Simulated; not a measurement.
Take the following structure.

```
CELL_PARAMETERS angstrom
3.81036 0.00000 0.00000
-1.90518 3.29987 0.00000
0.00000 0.00000 16.19548
ATOMIC_POSITIONS crystal
Ca 0.00000 0.00000 0.00000
Si 0.00000 0.00000 0.79543
Si 0.33333 0.66667 0.87124
Ca 0.66667 0.33333 0.33333
Si 0.66667 0.33333 0.12876
Si 0.00000 0.00000 0.20457
Ca 0.33333 0.66667 0.66667
Si 0.33333 0.66667 0.46209
Si 0.66667 0.33333 0.53791
```

**What crystal do these data define?**

The formula is CaSi₂. The structure has R-3m (No. 166) symmetry and a rhombohedral (trigonal R) lattice. In the cell are 3 Ca, 6 Si, which makes 3 formula units. Counting contacts within bonding distance, the coordination numbers are Ca 8 and Si 7.

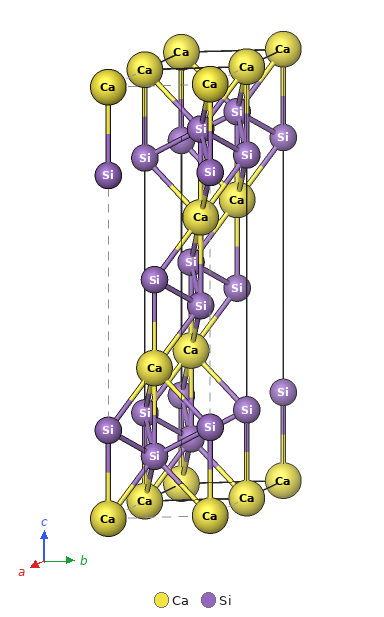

Structure drawing (ball-and-stick), viewed slightly off an axis. The picture spans 2×1×1 cells, one conventional unit cell being drawn with solid lines.

Its origin is a structure listed in the Materials Project. The cell was then strained or its atoms displaced on purpose. It was run through an electronic-structure code as a DFT input.

At this level of theory the cell isn't at rest (force components up to 1.7 eV/Å), so its distances can differ from those at equilibrium, the more so the softer the solid.

The PBEsol single point behind this (3 atoms in its input) took 46 s of wall time on one thread (processor not recorded). Launch command: `dft run input.yaml --threads 1 --pin off --max-ram 1331MiB --backend cpu --events-out ev --progress --plain --runs-dir out`. The program was a development build.
